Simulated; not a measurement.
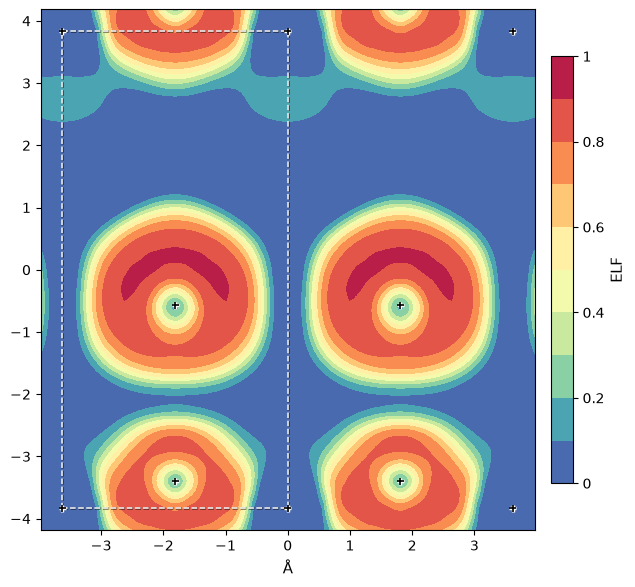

The electron localisation function on a plane through atoms (crosses mark nuclei in the plane).

All numbers below come from DFT, PBE, plane-wave PAW, default files, scalar-relativistic, frozen cores.

Candidates:
A. HfO2, a = 5.22 Å, b = 5.29 Å, c = 5.39 Å, α = 90.00°, β = 99.35°, γ = 90.00°. Space group P2₁/c; computed pressure about −6 GPa in this cell.
B. Mo2C, a = 4.67 Å, b = 5.94 Å, c = 5.14 Å, α = 90.00°, β = 90.00°, γ = 90.00°. Space group Pbcn; computed pressure about 17 GPa in this cell; computed without spin polarisation.
C. AlClO, a = 3.61 Å, b = 3.62 Å, c = 7.67 Å, α = 90.00°, β = 90.00°, γ = 90.00°. Space group Pmmn; computed pressure about −7 GPa in this cell.

**Which candidate gave the map?**

Candidate C: AlClO on the (100) plane of the conventional cell, which holds Al, Cl and O. Al–O (1.86 Å): the ELF peaks at about 0.85 in the valence shell of O, 0.7 Å from its nucleus, and is about 0.80 at the midpoint.

Time and hardware: 3 timed runs behind this (inputs of 6 to 12 atoms) took 6.8 to 58 s of wall time each, on 1 to 4 threads of AMD EPYC 9R14 (Zen 4) or Intel Xeon Platinum 8375C (Ice Lake). The hosts were shared, and the program was a development build.
